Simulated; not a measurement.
**Single-point calculation of Al$_{9}$O (part 2 of 3)**

Continued. System: Al$_{9}$O (slab, 10 atoms in the cell). Method: DFT PBE, scalar-relativistic, plane waves, PAW, PAW set soft_1, spin-polarised; cutoff 420 eV, 9×9×1 k-mesh, Gaussian smearing of 0.1 eV, collinear spins. The structure derives from a Materials Project entry.

Geometry of the input (Å; fractional positions):
```
2.8535  0.0000  0.0000
-1.4268  2.4712  0.0000
0.0000  0.0000  35.7606
Al 0.3333  0.6667  0.1119
Al 0.0000  0.0000  0.1774
Al 0.6667  0.3333  0.2430
Al 0.0000  0.0000  0.3086
Al 0.3333  0.6667  0.3736
Al 0.0000  0.0000  0.4386
Al 0.6667  0.3333  0.5047
Al 0.0000  0.0000  0.5701
Al 0.3333  0.6667  0.6365
O  0.4444  0.5556  0.7184
```

**Log, continued**
```
SCF iter   1: F=—  HF=-5400.552954 eV  |F-HF|=—  |Δ(HF+E_count)|=         —  Δρ=4.07e-2 (↑1.04e-2 ↓4.07e-2)  dr2=4.31e1  dr2_m=8.44e-1  M=0.828 μB ∫|m|=0.993 μB  β_m=0.30  ethr=3.10e-3  p=0.000 e·Å  D=4.19e-7 V/Å  ΔV_dip=-0.00 eV  dr2_dipole=6.50e1  V_vac-E_F(+/−)=7.06/7.06 eV  ⟨swp⟩=9.3  Hψ=9255  notcnv=0  defer=5
efield: sawtooth ramp at fractional position 0.8951 (placed from the atoms, in the widest stretch of the axis that holds none; the zero of the levels goes with the place), width 0.0400; the density the first Hamiltonian is built on has a dipole p = 0.000 e·Å; the dipole correction subtracts the counter field D = 4.19e-7 V/Å, which shifts the + side's vacuum level by -0.00 eV against the − side's; the planar-averaged density in the ramp window peaks in size at 9.3e-7 e/Å³
preconditioner: auto → LDOS  [metal: Δε(μ)=0.010 eV  Ē_g=7.312 eV  σ=0.100 eV  W_gap=0.05  n_scr=22 (ndim 8)  ℏωp=13.2 eV  f_vac=0.284  D(μ)=5.61/eV (n_scr^D=22)]
spin=Collinear: LDOS preconditioning applied to the charge; magnetization (m = ρ↑ − ρ↓) channel mixes plain (no charge-response kernel on spin).
SCF iter   2: F=—  HF=-5400.200885 eV  |F-HF|=—  |Δ(HF+E_count)|=   3.52e-1  Δρ=3.09e-2 (↑1.10e-2 ↓3.09e-2)  dr2=3.85e1  dr2_m=3.20e-1  M=0.859 μB ∫|m|=1.011 μB  β_m=0.30  ethr=3.10e-3  p=-0.056 e·Å  D=-4.02e-2 V/Å  ΔV_dip=1.44 eV  dr2_dipole=5.48e1  V_vac-E_F(+/−)=7.55/6.12 eV  ⟨swp⟩=1.4  Hψ=1857  notcnv=0  defer=83  κ⁻¹=1.0e0(r=1)
SCF iter   3: F=—  HF=-5401.703260 eV  |F-HF|=—  |Δ(HF+E_count)|=    1.50e0  Δρ=4.94e-2 (↑3.15e-2 ↓4.94e-2)  dr2=8.80e1  dr2_m=8.60e-1  M=2.318 μB ∫|m|=2.372 μB  β_m=1.00  ethr=3.10e-3  p=-0.411 e·Å  D=-2.95e-1 V/Å  ΔV_dip=10.54 eV  dr2_dipole=1.50e2  V_vac-E_F(+/−)=10.48/-0.06 eV  ⟨swp⟩=6.9  Hψ=5173  notcnv=0  defer=177  κ⁻¹=6.2e-4(r=2)
SCF iter   4: F=—  HF=-5399.236365 eV  |F-HF|=—  |Δ(HF+E_count)|=    2.47e0  Δρ=8.27e-3 (↑7.45e-3 ↓8.27e-3)  dr2=4.41e0  dr2_m=3.72e-2  M=2.058 μB ∫|m|=2.136 μB  β_m=0.30  ethr=3.10e-3  p=-0.160 e·Å  D=-1.15e-1 V/Å  ΔV_dip=4.10 eV  dr2_dipole=3.30e0  V_vac-E_F(+/−)=8.36/4.26 eV  ⟨swp⟩=4.5  Hψ=3593  notcnv=0  defer=230  κ⁻¹=9.2e-5(r=3)
SCF iter   5: F=—  HF=-5399.392158 eV  |F-HF|=—  |Δ(HF+E_count)|=   1.56e-1  Δρ=1.36e-2 (↑7.51e-3 ↓1.36e-2)  dr2=9.57e0  dr2_m=3.42e-2  M=2.212 μB ∫|m|=2.290 μB  β_m=1.00  ethr=3.10e-3  p=-0.187 e·Å  D=-1.34e-1 V/Å  ΔV_dip=4.79 eV  dr2_dipole=1.01e1  V_vac-E_F(+/−)=8.49/3.71 eV  ⟨swp⟩=1.8  Hψ=1604  notcnv=0  defer=228  κ⁻¹=2.2e-6(r=4)
SCF iter   6: F=—  HF=-5399.461468 eV  |F-HF|=—  |Δ(HF+E_count)|=   6.93e-2  Δρ=1.28e-2 (↑9.57e-3 ↓1.28e-2)  dr2=1.05e1  dr2_m=6.58e-3  M=2.235 μB ∫|m|=2.330 μB  β_m=1.00  ethr=3.10e-3  p=-0.181 e·Å  D=-1.30e-1 V/Å  ΔV_dip=4.65 eV  dr2_dipole=1.11e1  V_vac-E_F(+/−)=8.57/3.91 eV  ⟨swp⟩=1.5  Hψ=1295  notcnv=0  defer=228  κ⁻¹=2.1e-6(r=5)
SCF iter   7: F=—  HF=-5399.490321 eV  |F-HF|=—  |Δ(HF+E_count)|=   2.89e-2  Δρ=1.17e-2 (↑1.07e-2 ↓1.17e-2)  dr2=1.08e1  dr2_m=7.72e-4  M=2.246 μB ∫|m|=2.350 μB  β_m=1.00  ethr=3.10e-3  p=-0.182 e·Å  D=-1.31e-1 V/Å  ΔV_dip=4.68 eV  dr2_dipole=1.10e1  V_vac-E_F(+/−)=8.43/3.75 eV  ⟨swp⟩=1.6  Hψ=1349  notcnv=0  defer=227  κ⁻¹=1.6e-6(r=6)
SCF iter   8: F=—  HF=-5399.516239 eV  |F-HF|=—  |Δ(HF+E_count)|=   2.59e-2  Δρ=1.20e-2 (↑1.09e-2 ↓1.20e-2)  dr2=1.19e1  dr2_m=9.49e-4  M=2.269 μB ∫|m|=2.375 μB  β_m=1.00  ethr=3.10e-3  p=-0.183 e·Å  D=-1.32e-1 V/Å  ΔV_dip=4.70 eV  dr2_dipole=1.21e1  V_vac-E_F(+/−)=8.47/3.77 eV  ⟨swp⟩=1.3  Hψ=1369  notcnv=0  defer=227  κ⁻¹=1.1e-6(r=7)
SCF iter   9: F=—  HF=-5399.528409 eV  |F-HF|=—  |Δ(HF+E_count)|=   1.22e-2  Δρ=1.20e-2 (↑1.14e-2 ↓1.20e-2)  dr2=1.27e1  dr2_m=4.91e-4  M=2.284 μB ∫|m|=2.392 μB  β_m=1.00  ethr=3.10e-3  p=-0.183 e·Å  D=-1.31e-1 V/Å  ΔV_dip=4.70 eV  dr2_dipole=1.29e1  V_vac-E_F(+/−)=8.47/3.78 eV  ⟨swp⟩=1.4  Hψ=1314  notcnv=0  defer=227  κ⁻¹=4.1e-8(r=8)
SCF iter  10: F=—  HF=-5399.516647 eV  |F-HF|=—  |Δ(HF+E_count)|=   1.18e-2  Δρ=1.11e-2 (↑1.10e-2 ↓1.11e-2)  dr2=1.25e1  dr2_m=3.09e-5  M=2.285 μB ∫|m|=2.395 μB  β_m=1.00  ethr=3.10e-3  p=-0.179 e·Å  D=-1.29e-1 V/Å  ΔV_dip=4.60 eV  dr2_dipole=1.23e1  V_vac-E_F(+/−)=8.33/3.73 eV  ⟨swp⟩=1.2  Hψ=1322  notcnv=0  defer=227  κ⁻¹=5.0e-8(r=8)
SCF iter  11: F=—  HF=-5399.437855 eV  |F-HF|=—  |Δ(HF+E_count)|=   7.88e-2  Δρ=9.09e-3 (↑9.09e-3 ↓7.03e-3)  dr2=9.36e0  dr2_m=2.77e-3  M=2.226 μB ∫|m|=2.342 μB  β_m=0.30  ethr=3.10e-3  p=-0.129 e·Å  D=-9.26e-2 V/Å  ΔV_dip=3.31 eV  dr2_dipole=8.23e0  V_vac-E_F(+/−)=7.34/4.04 eV  ⟨swp⟩=2.0  Hψ=1534  notcnv=0  defer=227  κ⁻¹=1.7e-7(r=8)
SCF iter  12: F=—  HF=-5399.431780 eV  |F-HF|=—  |Δ(HF+E_count)|=   6.08e-3  Δρ=8.47e-3 (↑8.47e-3 ↓6.42e-3)  dr2=8.62e0  dr2_m=2.80e-3  M=2.205 μB ∫|m|=2.322 μB  β_m=0.30  ethr=3.10e-3  p=-0.114 e·Å  D=-8.20e-2 V/Å  ΔV_dip=2.93 eV  dr2_dipole=7.35e0  V_vac-E_F(+/−)=7.20/4.27 eV  ⟨swp⟩=1.0  Hψ=1456  notcnv=0  defer=228  κ⁻¹=6.4e-6(r=8)
SCF iter  13: F=—  HF=-5399.438937 eV  |F-HF|=—  |Δ(HF+E_count)|=   7.16e-3  Δρ=8.40e-3 (↑8.40e-3 ↓6.99e-3)  dr2=8.62e0  dr2_m=1.31e-3  M=2.209 μB ∫|m|=2.326 μB  β_m=1.00  ethr=3.10e-3  p=-0.121 e·Å  D=-8.66e-2 V/Å  ΔV_dip=3.10 eV  dr2_dipole=7.53e0  V_vac-E_F(+/−)=7.17/4.09 eV  ⟨swp⟩=1.2  Hψ=1195  notcnv=0  defer=228  κ⁻¹=1.2e-5(r=8)
SCF iter  14: F=—  HF=-5399.434990 eV  |F-HF|=—  |Δ(HF+E_count)|=   3.95e-3  Δρ=7.51e-3 (↑7.51e-3 ↓6.58e-3)  dr2=7.59e0  dr2_m=5.25e-4  M=2.179 μB ∫|m|=2.299 μB  β_m=0.30  ethr=3.10e-3  p=-0.123 e·Å  D=-8.85e-2 V/Å  ΔV_dip=3.16 eV  dr2_dipole=6.76e0  V_vac-E_F(+/−)=7.31/4.15 eV  ⟨swp⟩=1.2  Hψ=1204  notcnv=0  defer=228  κ⁻¹=3.2e-5(r=8)
SCF iter  15: F=—  HF=-5399.423973 eV  |F-HF|=—  |Δ(HF+E_count)|=   1.10e-2  Δρ=7.20e-3 (↑7.20e-3 ↓5.64e-3)  dr2=6.41e0  dr2_m=1.47e-3  M=2.148 μB ∫|m|=2.270 μB  β_m=0.30  ethr=3.10e-3  p=-0.134 e·Å  D=-9.62e-2 V/Å  ΔV_dip=3.44 eV  dr2_dipole=5.82e0  V_vac-E_F(+/−)=7.42/3.99 eV  ⟨swp⟩=1.3  Hψ=1219  notcnv=0  defer=228  κ⁻¹=3.2e-5(r=8)
SCF iter  16: F=—  HF=-5399.424281 eV  |F-HF|=—  |Δ(HF+E_count)|=   3.07e-4  Δρ=6.99e-3 (↑6.99e-3 ↓5.56e-3)  dr2=6.04e0  dr2_m=1.26e-3  M=2.137 μB ∫|m|=2.260 μB  β_m=0.30  ethr=3.10e-3  p=-0.137 e·Å  D=-9.80e-2 V/Å  ΔV_dip=3.50 eV  dr2_dipole=5.51e0  V_vac-E_F(+/−)=7.46/3.96 eV  ⟨swp⟩=1.1  Hψ=1183  notcnv=0  defer=228  κ⁻¹=9.8e-6(r=8)
SCF iter  17: F=—  HF=-5399.414630 eV  |F-HF|=—  |Δ(HF+E_count)|=   9.65e-3  Δρ=6.71e-3 (↑6.71e-3 ↓4.49e-3)  dr2=4.71e0  dr2_m=2.98e-3  M=2.100 μB ∫|m|=2.227 μB  β_m=0.30  ethr=3.10e-3  p=-0.137 e·Å  D=-9.84e-2 V/Å  ΔV_dip=3.52 eV  dr2_dipole=4.33e0  V_vac-E_F(+/−)=7.48/3.97 eV  ⟨swp⟩=1.1  Hψ=1177  notcnv=0  defer=228  κ⁻¹=1.6e-5(r=8)
SCF iter  18: F=—  HF=-5399.384133 eV  |F-HF|=—  |Δ(HF+E_count)|=   3.05e-2  Δρ=6.06e-3 (↑6.06e-3 ↓1.41e-3)  dr2=8.32e-1  dr2_m=2.93e-2  M=1.932 μB ∫|m|=2.078 μB  β_m=0.30  ethr=3.10e-3  p=-0.144 e·Å  D=-1.04e-1 V/Å  ΔV_dip=3.70 eV  dr2_dipole=7.76e-1  V_vac-E_F(+/−)=7.69/3.98 eV  ⟨swp⟩=1.4  Hψ=1355  notcnv=0  defer=227  κ⁻¹=2.0e-6(r=8)
SCF iter  19: F=—  HF=-5399.394712 eV  |F-HF|=—  |Δ(HF+E_count)|=   1.06e-2  Δρ=5.28e-3 (↑5.28e-3 ↓1.11e-3)  dr2=6.35e-1  dr2_m=1.97e-2  M=1.912 μB ∫|m|=2.060 μB  β_m=0.30  ethr=2.52e-3  p=-0.145 e·Å  D=-1.04e-1 V/Å  ΔV_dip=3.72 eV  dr2_dipole=5.61e-1  V_vac-E_F(+/−)=7.70/3.98 eV  ⟨swp⟩=1.3  Hψ=1604  notcnv=0  defer=227  κ⁻¹=3.0e-6(r=8)
SCF iter  20: F=—  HF=-5399.401157 eV  |F-HF|=—  |Δ(HF+E_count)|=   6.45e-3  Δρ=4.49e-3 (↑4.49e-3 ↓9.09e-4)  dr2=5.02e-1  dr2_m=1.29e-2  M=1.897 μB ∫|m|=2.046 μB  β_m=1.20  ethr=1.92e-3  p=-0.148 e·Å  D=-1.07e-1 V/Å  ΔV_dip=3.81 eV  dr2_dipole=4.58e-1  V_vac-E_F(+/−)=7.80/4.00 eV  ⟨swp⟩=1.4  Hψ=1229  notcnv=0  defer=228
Mixer restart at iter 20: flushing history
spin-set hold released at iteration 20 (site moments' squared step at or under half its running peak, from the soft ceiling on): the magnetisation degrees of freedom join the quasi-Newton model from the next iteration; the mixer history was flushed
SCF iter  21: F=—  HF=-5399.408615 eV  |F-HF|=—  |Δ(HF+E_count)|=   7.46e-3  Δρ=3.19e-3 (↑1.74e-3 ↓3.19e-3)  dr2=6.06e-2  dr2_m=1.28e-2  M=1.755 μB ∫|m|=1.923 μB  β_m=0.65  ethr=1.52e-3  p=-0.147 e·Å  D=-1.05e-1 V/Å  ΔV_dip=3.76 eV  dr2_dipole=7.16e-2  V_vac-E_F(+/−)=7.82/4.05 eV  ⟨swp⟩=1.3  Hψ=1224  notcnv=0  defer=228
density mixer auto → msr1: a metal under ldos (density of states about μ 1.20 of a free-electron gas's, 22 screened modes)
SCF iter  22: F=—  HF=-5399.424146 eV  |F-HF|=—  |Δ(HF+E_count)|=   1.55e-2  Δρ=5.93e-3 (↑7.19e-4 ↓5.93e-3)  dr2=7.02e-1  dr2_m=2.43e-2  M=1.658 μB ∫|m|=1.834 μB  β_m=0.82  ethr=1.84e-4  p=-0.147 e·Å  D=-1.05e-1 V/Å  ΔV_dip=3.77 eV  dr2_dipole=7.26e-1  V_vac-E_F(+/−)=7.89/4.11 eV  ⟨swp⟩=1.7  Hψ=1605  notcnv=0  defer=230  recentre
SCF iter  23: F=-5399.404989 eV  HF=-5399.411812 eV  |F-HF|=6.82e-3  |Δ(HF+E_count)|=   1.23e-2  Δρ=1.88e-3 (↑1.15e-3 ↓1.88e-3)  dr2=1.44e-2  dr2_m=9.86e-4  M=1.783 μB ∫|m|=1.945 μB  β_m=0.70  ethr=1.84e-4  p=-0.154 e·Å  D=-1.10e-1 V/Å  ΔV_dip=3.94 eV  dr2_dipole=6.68e-3  V_vac-E_F(+/−)=8.01/4.07 eV  ⟨swp⟩=2.0  Hψ=1453  notcnv=0  defer=230
SCF iter  24: F=-5399.385598 eV  HF=-5399.421052 eV  |F-HF|=3.55e-2  |Δ(HF+E_count)|=   9.24e-3  Δρ=1.14e-3 (↑5.33e-4 ↓1.14e-3)  dr2=2.16e-2  dr2_m=5.90e-4  M=1.740 μB ∫|m|=1.902 μB  β_m=0.85  ethr=4.35e-5  p=-0.157 e·Å  D=-1.12e-1 V/Å  ΔV_dip=4.02 eV  dr2_dipole=1.73e-2  V_vac-E_F(+/−)=8.13/4.12 eV  ⟨swp⟩=2.1  Hψ=2415  notcnv=0  defer=231
SCF iter  25: F=-5399.422984 eV  HF=-5399.422714 eV  |F-HF|=2.71e-4  |Δ(HF+E_count)|=   1.66e-3  Δρ=6.50e-4 (↑2.60e-4 ↓6.50e-4)  dr2=6.26e-4  dr2_m=2.30e-4  M=1.761 μB ∫|m|=1.920 μB  β_m=0.93  ethr=4.35e-5  p=-0.158 e·Å  D=-1.14e-1 V/Å  ΔV_dip=4.06 eV  dr2_dipole=4.97e-5  V_vac-E_F(+/−)=8.18/4.12 eV  ⟨swp⟩=1.1  Hψ=1185  notcnv=0  defer=231
SCF iter  26: F=-5399.419745 eV  HF=-5399.423040 eV  |F-HF|=3.29e-3  |Δ(HF+E_count)|=   3.26e-4  Δρ=3.18e-4 (↑1.95e-4 ↓3.18e-4)  dr2=1.75e-3  dr2_m=1.02e-4  M=1.767 μB ∫|m|=1.922 μB  β_m=0.93  ethr=1.90e-6  p=-0.160 e·Å  D=-1.15e-1 V/Å  ΔV_dip=4.10 eV  dr2_dipole=1.98e-3  V_vac-E_F(+/−)=8.21/4.11 eV  ⟨swp⟩=2.7  Hψ=2169  notcnv=0  defer=231
SCF iter  27: F=-5399.423264 eV  HF=-5399.423348 eV  |F-HF|=8.45e-5  |Δ(HF+E_count)|=   3.09e-4  Δρ=1.33e-4 (↑6.36e-5 ↓1.33e-4)  dr2=8.76e-5  dr2_m=1.66e-5  M=1.763 μB ∫|m|=1.916 μB  β_m=0.96  ethr=1.90e-6  p=-0.160 e·Å  D=-1.15e-1 V/Å  ΔV_dip=4.10 eV  dr2_dipole=9.94e-5  V_vac-E_F(+/−)=8.22/4.12 eV  ⟨swp⟩=2.0  Hψ=1791  notcnv=0  defer=231
SCF iter  28: F=-5399.423436 eV  HF=-5399.423442 eV  |F-HF|=6.61e-6  |Δ(HF+E_count)|=   9.39e-5  Δρ=9.48e-5 (↑2.21e-5 ↓9.48e-5)  dr2=2.14e-5  dr2_m=4.78e-6  M=1.762 μB ∫|m|=1.914 μB  β_m=0.98  ethr=2.66e-7  p=-0.160 e·Å  D=-1.15e-1 V/Å  ΔV_dip=4.10 eV  dr2_dipole=4.70e-6  V_vac-E_F(+/−)=8.22/4.12 eV  ⟨swp⟩=2.0  Hψ=1991  notcnv=0  defer=231
SCF iter  29: F=-5399.423398 eV  HF=-5399.423457 eV  |F-HF|=5.89e-5  |Δ(HF+E_count)|=   1.46e-5  Δρ=7.63e-5 (↑2.84e-5 ↓7.63e-5)  dr2=3.97e-5  dr2_m=3.22e-6  M=1.764 μB ∫|m|=1.916 μB  β_m=0.88  ethr=6.50e-8  p=-0.160 e·Å  D=-1.15e-1 V/Å  ΔV_dip=4.10 eV  dr2_dipole=2.87e-5  V_vac-E_F(+/−)=8.22/4.12 eV  ⟨swp⟩=2.1  Hψ=2004  notcnv=0  defer=231
SCF iter  30: F=-5399.423430 eV  HF=-5399.423459 eV  |F-HF|=2.89e-5  |Δ(HF+E_count)|=   2.18e-6  Δρ=4.79e-5 (↑1.71e-5 ↓4.79e-5)  dr2=1.67e-5  dr2_m=1.22e-6  M=1.763 μB ∫|m|=1.916 μB  β_m=0.90  ethr=6.50e-8  p=-0.160 e·Å  D=-1.15e-1 V/Å  ΔV_dip=4.10 eV  dr2_dipole=1.70e-5  V_vac-E_F(+/−)=8.22/4.12 eV  ⟨swp⟩=1.5  Hψ=1376  notcnv=0  defer=231
SCF iter  31: F=-5399.423462 eV  HF=-5399.423462 eV  |F-HF|=5.93e-7  |Δ(HF+E_count)|=   3.04e-6  Δρ=1.34e-5 (↑3.70e-6 ↓1.34e-5)  dr2=7.51e-7  dr2_m=1.35e-7  M=1.763 μB ∫|m|=1.915 μB  β_m=0.95  ethr=5.05e-8  p=-0.160 e·Å  D=-1.14e-1 V/Å  ΔV_dip=4.09 eV  dr2_dipole=5.02e-7  V_vac-E_F(+/−)=8.21/4.12 eV  ⟨swp⟩=2.0  Hψ=1692  notcnv=0  defer=231
SCF iter  32: F=-5399.423459 eV  HF=-5399.423463 eV  |F-HF|=3.55e-6  |Δ(HF+E_count)|=   4.59e-7  Δρ=1.01e-5 (↑1.80e-6 ↓1.01e-5)  dr2=1.97e-6  dr2_m=5.64e-8  M=1.763 μB ∫|m|=1.915 μB  β_m=0.95  ethr=2.28e-9  p=-0.160 e·Å  D=-1.14e-1 V/Å  ΔV_dip=4.09 eV  dr2_dipole=1.84e-6  V_vac-E_F(+/−)=8.22/4.12 eV  ⟨swp⟩=2.3  Hψ=2115  notcnv=0  defer=231
SCF iter  33: F=-5399.423462 eV  HF=-5399.423463 eV  |F-HF|=7.72e-7  |Δ(HF+E_count)|=   1.76e-7  Δρ=6.92e-6 (↑1.24e-6 ↓6.92e-6)  dr2=4.31e-7  dr2_m=2.25e-8  M=1.763 μB ∫|m|=1.915 μB  β_m=0.78  ethr=2.28e-9  p=-0.160 e·Å  D=-1.14e-1 V/Å  ΔV_dip=4.09 eV  dr2_dipole=3.98e-7  V_vac-E_F(+/−)=8.22/4.12 eV  ⟨swp⟩=1.0  Hψ=1181  notcnv=0  defer=231
SCF iter  34: F=-5399.423463 eV  HF=-5399.423463 eV  |F-HF|=3.04e-9  |Δ(HF+E_count)|=   1.61e-8  Δρ=7.02e-7 (↑3.25e-7 ↓7.02e-7)  dr2=9.68e-10  dr2_m=3.00e-10  M=1.763 μB ∫|m|=1.915 μB  ethr=3.03e-10  p=-0.160 e·Å  D=-1.14e-1 V/Å  ΔV_dip=4.09 eV  dr2_dipole=1.03e-10  V_vac-E_F(+/−)=8.22/4.12 eV  ⟨swp⟩=29.3  Hψ=14629  notcnv=0
SCF 1 converged in 34 iterations: F = -5399.423463 eV  dr2 = 9.68e-10
  greatest PAW one-centre occupation: 0.895 electrons in one spin orbital (limit 2), on the O atom at site 9 (counted from 0), in its partial waves of l = 0
```

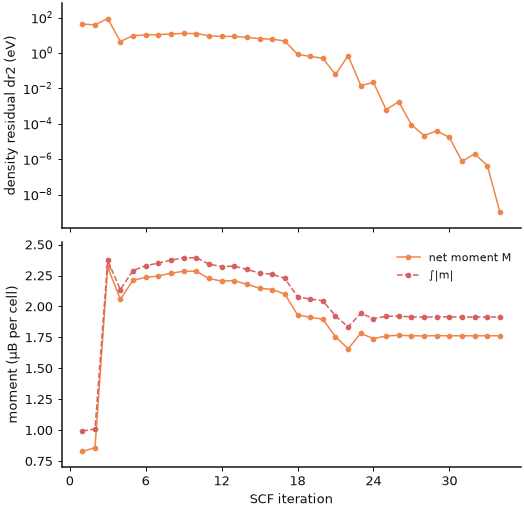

*Convergence of the self-consistent field: density residual dr2 and magnetic moment against the SCF iteration.*

The residual lingers near 9 from about step 4 to 17 before it falls again. The net moment goes from 0.8 to 1.8 μB per cell, with excursions between 0.8 and 2.3 on the way.

Timing: the PBE single point behind this (10 atoms in its input) needed 2.9 min (wall time) on one thread of Arm Neoverse N1, with a peak memory of 0.56 GiB. The command was `dft run input.yaml --threads 1 --pin off --max-ram 3072MiB --backend cpu --events-out ev --progress --plain --runs-dir out`. The host was shared with other jobs. The program was a development build.
